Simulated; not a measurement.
# Geometry relaxation of WTe₂ (part 1 of 3)

System: WTe₂ (P6₃/mmc, 6 atoms in the cell).
Method: DFT PBEsol+D3(BJ), scalar-relativistic, plane waves, PAW, PAW set soft_1, no spin polarisation.

The structure derives from a Materials Project entry.

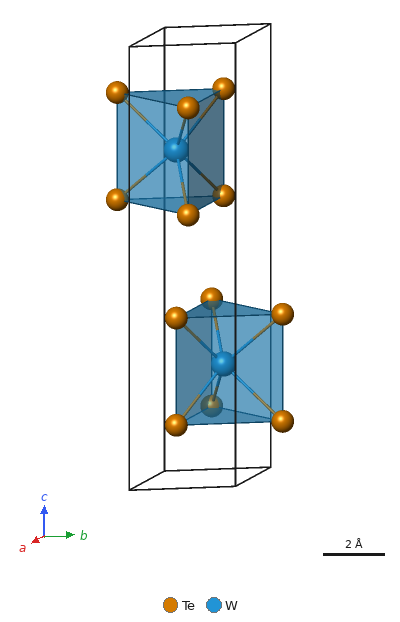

The input geometry (polyhedral view of the cell of the calculation, seen slightly off an axis; polyhedra are completed across the faces of the cell).

**Input file**
```yaml
crystal:
  lattice:
    - [3.5615466478, 0.0, 0.0]
    - [-1.7807733239, 3.0843898738, 0.0]
    - [0.0, 0.0, 14.8472257]
  atoms:
    - { symbol: Te, position: [0.33333333, 0.66666667, 0.8708151] }
    - { symbol: Te, position: [0.66666667, 0.33333333, 0.1291849] }
    - { symbol: Te, position: [0.66666667, 0.33333333, 0.3708151] }
    - { symbol: Te, position: [0.33333333, 0.66666667, 0.6291849] }
    - { symbol: W, position: [0.33333333, 0.66666667, 0.25] }
    - { symbol: W, position: [0.66666667, 0.33333333, 0.75] }
basis:
  ecutwfc: 420
kpoints:
  mp_grid: { grid: [9, 9, 2] }
hamiltonian:
  xc: pbesol
  pseudopotentials: { kind: paw, paw: { folder: soft_1 } }
  dispersion: d3bj
scf:
  occupations: { method: gaussian, width: 0.02 }
output:
  forces: true
  stress: true
  eigenvalues: true
  write_density: true
  write_potential: true
  elf: true
  volumetric_format: npy
relax:
  adjacent_minimum: "off"
  f_tol: 0.005
  max_steps: 80
  cell: { stress_tol: 0.05 }
```

Run on 4 threads of Intel Xeon (Sapphire Rapids), 32 GiB of memory available, shared host.

Command:
```bash
dft run input.yaml --threads 4 --pin off --max-ram 8192MiB --backend cpu --events-out ev --progress --plain --runs-dir out
```

**The program's output**
```
Warning: [file] the record states the generating functional pbe (its physics header spells it `PBE`), which answers neither for hamiltonian.xc's functional nor for the pbesol family's — results may be inconsistent (PPs are generated against a specific XC)
Warning: [file] the record states the generating functional pbe (its physics header spells it `PBE`), which answers neither for hamiltonian.xc's functional nor for the pbesol family's — results may be inconsistent (PPs are generated against a specific XC)
Engine: dft, x86_64-unknown-linux-gnu
Pseudopotentials: kind: paw
Pseudopotential: Te, paw, valence charge 16, recommended cutoff 420 eV (normal), [file]
Pseudopotential: W, paw, valence charge 14, recommended cutoff 420 eV (normal), [file]
Functional definition: PBEsol
  exchange = pbesol_x
  correlation = pbesol_c
Crystal: 6 atoms, lattice volume = 163.100 Å³
Basis set: ecut = 420 eV, 3163 PW (Γ), exchange–correlation on 48×48×200 points (8 copies of the dense FFT grid, shifted against one another)
Bands: 56, of which v1, the nominal top of the filled ones, is band 46 counted from 1 (45 counted from 0)
Symmetry: 24 space group operations
Space group: P63/mmc (ITA 194), of the structure as read, at distance tolerance 5.5e-5 Å
k-points: 24 of 162
Non-local potential: Te, projectors of the file, l = 0: 2, l = 1: 2, l = 2: 2, l = 3: 1
Non-local potential: W, projectors of the file, l = 0: 3, l = 1: 2, l = 2: 2, l = 3: 1
PAW form: soft (Blöchl's): semilocal exchange-correlation on the pseudo side does not see the compensation charge
PAW frozen core: Te, regenerated for the run's functional, and the local potential with it (the file was generated under x = pbe(κ = 0.804, μ = 0.2195149727645171), c = pbe(β = 0.06672455060314922))
PAW frozen core: W, regenerated for the run's functional, and the local potential with it (the file was generated under x = pbe(κ = 0.804, μ = 0.2195149727645171), c = pbe(β = 0.06672455060314922))
PAW one-centre angular grid: Te, 590 points (default); XC on 64 Gauss nodes
PAW one-centre angular grid: W, 590 points (default); XC on 64 Gauss nodes
Initial density: superposition of atomic densities (chi_scale 0.1, normalization cell, long waves kept (reshape's long-wave potential 0.07 eV rms))
Initial wavefunctions: pseudopotential atomic-orbital guess
Functional: x = pbesol(κ = 0.804, μ = 0.12345679012345678), c = pbesol(β = 0.046)
SCF iter   1: F=—  HF=-48125.520128 eV  |F-HF|=—  |Δ(HF+E_count)|=         —  Δρ=3.39e-2  dr2=2.29e0  ethr=3.10e-3  ⟨swp⟩=7.3  Hψ=5289  notcnv=0
preconditioner: auto → Resta (q_TF=auto, 2.480 Å⁻¹)  ε∞=5.9  [insulator: Δε(μ)=0.899 eV  Ē_g=7.846 eV  σ=0.020 eV  W_gap=1.00  n_scr=52 (ndim 8)  ℏωp=17.4 eV  f_vac=0.054  D(μ)=0.00/eV (n_scr^D=0)  ε∞_Penn≈5.9]
SCF iter   2: F=—  HF=-48125.060173 eV  |F-HF|=—  |Δ(HF+E_count)|=   4.60e-1  Δρ=1.52e-2  dr2=6.68e-1  ethr=2.48e-3  ⟨swp⟩=2.2  Hψ=1878  notcnv=0  defer=89
SCF iter   3: F=—  HF=-48124.934406 eV  |F-HF|=—  |Δ(HF+E_count)|=   1.26e-1  Δρ=8.45e-3  dr2=1.34e-1  ethr=7.26e-4  ⟨swp⟩=2.1  Hψ=1646  notcnv=0  defer=89
SCF iter   4: F=—  HF=-48124.897196 eV  |F-HF|=—  |Δ(HF+E_count)|=   3.72e-2  Δρ=1.07e-3  dr2=2.72e-3  ethr=1.45e-4  ⟨swp⟩=2.5  Hψ=1804  notcnv=0  defer=89
SCF iter   5: F=—  HF=-48124.897986 eV  |F-HF|=—  |Δ(HF+E_count)|=   7.91e-4  Δρ=2.74e-4  dr2=3.01e-4  ethr=2.95e-6  ⟨swp⟩=2.0  Hψ=1695  notcnv=0  defer=89
SCF iter   6: F=—  HF=-48124.898118 eV  |F-HF|=—  |Δ(HF+E_count)|=   1.32e-4  Δρ=9.69e-5  dr2=2.77e-5  ethr=3.28e-7  ⟨swp⟩=2.0  Hψ=1687  notcnv=0  defer=89
SCF iter   7: F=—  HF=-48124.898131 eV  |F-HF|=—  |Δ(HF+E_count)|=   1.36e-5  Δρ=3.01e-5  dr2=2.25e-6  ethr=3.01e-8  ⟨swp⟩=3.0  Hψ=2308  notcnv=0  defer=89
SCF iter   8: F=—  HF=-48124.898134 eV  |F-HF|=—  |Δ(HF+E_count)|=   2.87e-6  Δρ=8.92e-6  dr2=1.55e-7  ethr=2.45e-9  ⟨swp⟩=2.0  Hψ=2166  notcnv=0  defer=89
SCF iter   9: F=-48124.898135 eV  HF=-48124.898135 eV  |F-HF|=4.74e-9  |Δ(HF+E_count)|=   2.32e-7  Δρ=2.20e-6  dr2=6.86e-9  ethr=1.09e-10  ⟨swp⟩=16.6  Hψ=9366  notcnv=0
SCF 1 converged in 9 iterations: F = -48124.898135 eV  dr2 = 6.86e-9
  greatest PAW one-centre occupation: 0.999 electrons in one spin orbital (limit 2), on the W atom at site 5 (counted from 0), in its partial waves of l = 0
relax step   1: F+E_penalty+E_count = -48124.89813452 eV  Δ(F+E_penalty+E_count) = +0.000e0 eV  max|allowed force component| = 4.397e-2 eV/Å  Δτ_max = 0.0000 Å  P = -5.361 GPa  Ω = 163.100 Å³  (9 SCF iters, dr2 threshold 1.00e-7 eV, accepted)
Crystal: 6 atoms, lattice volume = 143.275 Å³
Basis set: ecut = 420 eV, 2833 PW (Γ), exchange–correlation on 48×48×200 points (8 copies of the dense FFT grid, shifted against one another)
Initial density: handed on by an earlier stage of this run
Initial wavefunctions: those handed on with the density
iter 1 solved again at ethr=1.25e-4 eV; its pass at ethr=3.10e-3 eV (dr2=1.15e-1 eV) is discarded
SCF iter   1: F=—  HF=-48125.218845 eV  |F-HF|=—  |Δ(HF+E_count)|=         —  Δρ=4.92e-3  dr2=1.18e-1  ethr=1.25e-4  ⟨swp⟩=2.2  Hψ=6919  notcnv=0
preconditioner: auto → Resta (q_TF=auto, 2.534 Å⁻¹)  ε∞=6.2  [insulator: Δε(μ)=0.911 eV  Ē_g=8.140 eV  σ=0.020 eV  W_gap=1.00  n_scr=52 (ndim 8)  ℏωp=18.6 eV  f_vac=0.018  D(μ)=0.00/eV (n_scr^D=0)  ε∞_Penn≈6.2]
SCF iter   2: F=—  HF=-48125.205580 eV  |F-HF|=—  |Δ(HF+E_count)|=   1.33e-2  Δρ=2.97e-3  dr2=1.13e-2  ethr=1.25e-4  ⟨swp⟩=3.0  Hψ=1844  notcnv=0
SCF iter   3: F=—  HF=-48125.204389 eV  |F-HF|=—  |Δ(HF+E_count)|=   1.19e-3  Δρ=1.44e-3  dr2=3.70e-3  ethr=1.23e-5  ⟨swp⟩=2.0  Hψ=1846  notcnv=0
SCF iter   4: F=—  HF=-48125.204126 eV  |F-HF|=—  |Δ(HF+E_count)|=   2.63e-4  Δρ=2.55e-4  dr2=1.22e-4  ethr=4.02e-6  ⟨swp⟩=2.0  Hψ=1683  notcnv=0
SCF iter   5: F=—  HF=-48125.204155 eV  |F-HF|=—  |Δ(HF+E_count)|=   2.91e-5  Δρ=6.66e-5  dr2=8.97e-6  ethr=1.33e-7  ⟨swp⟩=2.0  Hψ=1754  notcnv=0
SCF iter   6: F=—  HF=-48125.204159 eV  |F-HF|=—  |Δ(HF+E_count)|=   4.10e-6  Δρ=1.40e-5  dr2=6.18e-7  ethr=9.75e-9  ⟨swp⟩=2.0  Hψ=1695  notcnv=0
SCF iter   7: F=-48125.204160 eV  HF=-48125.204160 eV  |F-HF|=1.34e-8  |Δ(HF+E_count)|=   2.48e-7  Δρ=4.51e-6  dr2=3.08e-8  ethr=6.52e-10  ⟨swp⟩=11.2  Hψ=9083  notcnv=0
SCF 2 converged in 7 iterations: F = -48125.204160 eV  dr2 = 3.08e-8
relax step   2: F+E_penalty+E_count = -48125.20415957 eV  Δ(F+E_penalty+E_count) = -3.060e-1 eV  max|allowed force component| = 6.591e-1 eV/Å  Δτ_max = 0.0808 Å  P = +2.846 GPa  Ω = 143.275 Å³  energy of the carried Pulay correction = +5.765e-3 eV  (7 SCF iters, dr2 threshold 6.00e-7 eV, accepted)
Crystal: 6 atoms, lattice volume = 138.389 Å³
Basis set: ecut = 420 eV, 2697 PW (Γ), exchange–correlation on 48×48×200 points (8 copies of the dense FFT grid, shifted against one another)
iter 1 solved again at ethr=9.23e-5 eV; its pass at ethr=3.10e-3 eV (dr2=8.49e-2 eV) is discarded
SCF iter   1: F=—  HF=-48125.430980 eV  |F-HF|=—  |Δ(HF+E_count)|=         —  Δρ=6.41e-3  dr2=8.18e-2  ethr=9.23e-5  ⟨swp⟩=2.5  Hψ=7231  notcnv=0
preconditioner: auto → Resta (q_TF=auto, 2.549 Å⁻¹)  ε∞=6.5  [insulator: Δε(μ)=0.707 eV  Ē_g=8.102 eV  σ=0.020 eV  W_gap=1.00  n_scr=52 (ndim 8)  ℏωp=18.9 eV  f_vac=0.003  D(μ)=0.00/eV (n_scr^D=0)  ε∞_Penn≈6.5]
SCF iter   2: F=—  HF=-48125.421870 eV  |F-HF|=—  |Δ(HF+E_count)|=   9.11e-3  Δρ=3.66e-3  dr2=2.59e-2  ethr=8.89e-5  ⟨swp⟩=1.8  Hψ=1465  notcnv=0
SCF iter   3: F=—  HF=-48125.417861 eV  |F-HF|=—  |Δ(HF+E_count)|=   4.01e-3  Δρ=3.56e-4  dr2=1.81e-4  ethr=2.82e-5  ⟨swp⟩=2.5  Hψ=1786  notcnv=0
SCF iter   4: F=—  HF=-48125.417896 eV  |F-HF|=—  |Δ(HF+E_count)|=   3.44e-5  Δρ=9.76e-5  dr2=2.07e-5  ethr=1.97e-7  ⟨swp⟩=2.8  Hψ=2507  notcnv=0
SCF iter   5: F=—  HF=-48125.417895 eV  |F-HF|=—  |Δ(HF+E_count)|=   4.55e-7  Δρ=3.22e-5  dr2=1.83e-6  ethr=2.25e-8  ⟨swp⟩=3.0  Hψ=2332  notcnv=0
SCF iter   6: F=-48125.417896 eV  HF=-48125.417896 eV  |F-HF|=1.53e-8  |Δ(HF+E_count)|=   6.30e-7  Δρ=8.28e-6  dr2=1.71e-7  ethr=6.52e-10  ⟨swp⟩=11.2  Hψ=9723  notcnv=0
SCF 3 converged in 6 iterations: F = -48125.417896 eV  dr2 = 1.71e-7
relax step   3: F+E_penalty+E_count = -48125.41789607 eV  Δ(F+E_penalty+E_count) = -2.137e-1 eV  max|allowed force component| = 1.766e-1 eV/Å  Δτ_max = 0.1098 Å  P = +0.632 GPa  Ω = 138.389 Å³  energy of the carried Pulay correction = +7.396e-3 eV  (6 SCF iters, dr2 threshold 6.00e-7 eV, accepted)
Crystal: 6 atoms, lattice volume = 133.842 Å³
Basis set: ecut = 420 eV, 2611 PW (Γ), exchange–correlation on 48×48×200 points (8 copies of the dense FFT grid, shifted against one another)
iter 1 solved again at ethr=1.96e-5 eV; its pass at ethr=3.10e-3 eV (dr2=1.81e-2 eV) is discarded
SCF iter   1: F=—  HF=-48125.424630 eV  |F-HF|=—  |Δ(HF+E_count)|=         —  Δρ=3.85e-3  dr2=1.76e-2  ethr=1.96e-5  ⟨swp⟩=2.9  Hψ=7235  notcnv=0
preconditioner: auto → Resta (q_TF=auto, 2.563 Å⁻¹)  ε∞=6.6  [insulator: Δε(μ)=0.566 eV  Ē_g=8.130 eV  σ=0.020 eV  W_gap=1.00  n_scr=52 (ndim 8)  ℏωp=19.3 eV  f_vac=0.000  D(μ)=0.00/eV (n_scr^D=0)  ε∞_Penn≈6.6]
SCF iter   2: F=—  HF=-48125.422241 eV  |F-HF|=—  |Δ(HF+E_count)|=   2.39e-3  Δρ=2.26e-3  dr2=6.49e-3  ethr=1.91e-5  ⟨swp⟩=1.2  Hψ=1361  notcnv=0
SCF iter   3: F=—  HF=-48125.421009 eV  |F-HF|=—  |Δ(HF+E_count)|=   1.23e-3  Δρ=2.32e-4  dr2=7.87e-5  ethr=7.05e-6  ⟨swp⟩=2.0  Hψ=1767  notcnv=0
SCF iter   4: F=—  HF=-48125.421024 eV  |F-HF|=—  |Δ(HF+E_count)|=   1.52e-5  Δρ=7.46e-5  dr2=1.05e-5  ethr=8.55e-8  ⟨swp⟩=2.9  Hψ=2453  notcnv=0
SCF iter   5: F=—  HF=-48125.421025 eV  |F-HF|=—  |Δ(HF+E_count)|=   6.23e-7  Δρ=1.95e-5  dr2=6.94e-7  ethr=1.15e-8  ⟨swp⟩=2.8  Hψ=2295  notcnv=0
SCF iter   6: F=-48125.421025 eV  HF=-48125.421025 eV  |F-HF|=3.33e-9  |Δ(HF+E_count)|=   3.43e-8  Δρ=4.53e-6  dr2=2.92e-8  ethr=6.52e-10  ⟨swp⟩=11.1  Hψ=9350  notcnv=0
SCF 4 converged in 6 iterations: F = -48125.421025 eV  dr2 = 2.92e-8
relax step   4: F+E_penalty+E_count = -48125.42102465 eV  Δ(F+E_penalty+E_count) = -3.129e-3 eV  max|allowed force component| = 4.296e-2 eV/Å  Δτ_max = 0.0754 Å  P = +1.370 GPa  Ω = 133.842 Å³  energy of the carried Pulay correction = +9.001e-3 eV  (6 SCF iters, dr2 threshold 6.00e-7 eV, accepted)
Crystal: 6 atoms, lattice volume = 137.024 Å³
Basis set: ecut = 420 eV, 2637 PW (Γ), exchange–correlation on 48×48×200 points (8 copies of the dense FFT grid, shifted against one another)
iter 1 solved again at ethr=2.94e-6 eV; its pass at ethr=3.10e-3 eV (dr2=2.70e-3 eV) is discarded
SCF iter   1: F=—  HF=-48125.443631 eV  |F-HF|=—  |Δ(HF+E_count)|=         —  Δρ=1.69e-3  dr2=2.75e-3  ethr=2.94e-6  ⟨swp⟩=3.4  Hψ=7778  notcnv=0
preconditioner: auto → Resta (q_TF=auto, 2.553 Å⁻¹)  ε∞=6.6  [insulator: Δε(μ)=0.685 eV  Ē_g=8.045 eV  σ=0.020 eV  W_gap=1.00  n_scr=52 (ndim 8)  ℏωp=19.0 eV  f_vac=0.003  D(μ)=0.00/eV (n_scr^D=0)  ε∞_Penn≈6.6]
SCF iter   2: F=—  HF=-48125.443225 eV  |F-HF|=—  |Δ(HF+E_count)|=   4.06e-4  Δρ=9.95e-4  dr2=9.91e-4  ethr=2.94e-6  ⟨swp⟩=1.0  Hψ=1344  notcnv=0
SCF iter   3: F=—  HF=-48125.443049 eV  |F-HF|=—  |Δ(HF+E_count)|=   1.76e-4  Δρ=1.25e-4  dr2=3.30e-5  ethr=1.08e-6  ⟨swp⟩=2.0  Hψ=1647  notcnv=0
SCF iter   4: F=—  HF=-48125.443036 eV  |F-HF|=—  |Δ(HF+E_count)|=   1.34e-5  Δρ=4.28e-5  dr2=3.22e-6  ethr=3.59e-8  ⟨swp⟩=2.4  Hψ=1883  notcnv=0
iter 5 did not close the SCF: its close was put off for the readings that it lacked (scf_convergence_deferred on its scf_iter line)
SCF iter   5: F=-48125.443036 eV  HF=-48125.443036 eV  |F-HF|=5.02e-8  |Δ(HF+E_count)|=   5.23e-7  Δρ=1.01e-5  dr2=2.14e-7  ethr=3.50e-9  ⟨swp⟩=2.8  Hψ=2253  notcnv=0
SCF iter   6: F=-48125.443036 eV  HF=-48125.443036 eV  |F-HF|=3.90e-9  |Δ(HF+E_count)|=   2.39e-8  Δρ=3.04e-6  dr2=1.25e-8  ethr=2.32e-10  ⟨swp⟩=6.7  Hψ=7928  notcnv=0
SCF 5 converged in 6 iterations: F = -48125.443036 eV  dr2 = 1.25e-8
relax step   5: F+E_penalty+E_count = -48125.44303621 eV  Δ(F+E_penalty+E_count) = -2.201e-2 eV  max|allowed force component| = 6.305e-3 eV/Å  Δτ_max = 0.0365 Å  P = +0.024 GPa  Ω = 137.024 Å³  energy of the carried Pulay correction = +7.868e-3 eV  (6 SCF iters, dr2 threshold 6.00e-7 eV, accepted)
Crystal: 6 atoms, lattice volume = 137.018 Å³
iter 1 solved again at ethr=7.13e-9 eV; its pass at ethr=3.10e-3 eV (dr2=6.56e-6 eV) is discarded
```

Run time: the PBEsol+D3(BJ) cell relaxation behind this (6 atoms in its input) took 34 s on 4 threads of Intel Xeon Platinum 8488C (Sapphire Rapids). The machine was shared, so the time is rough. The program was a development build.
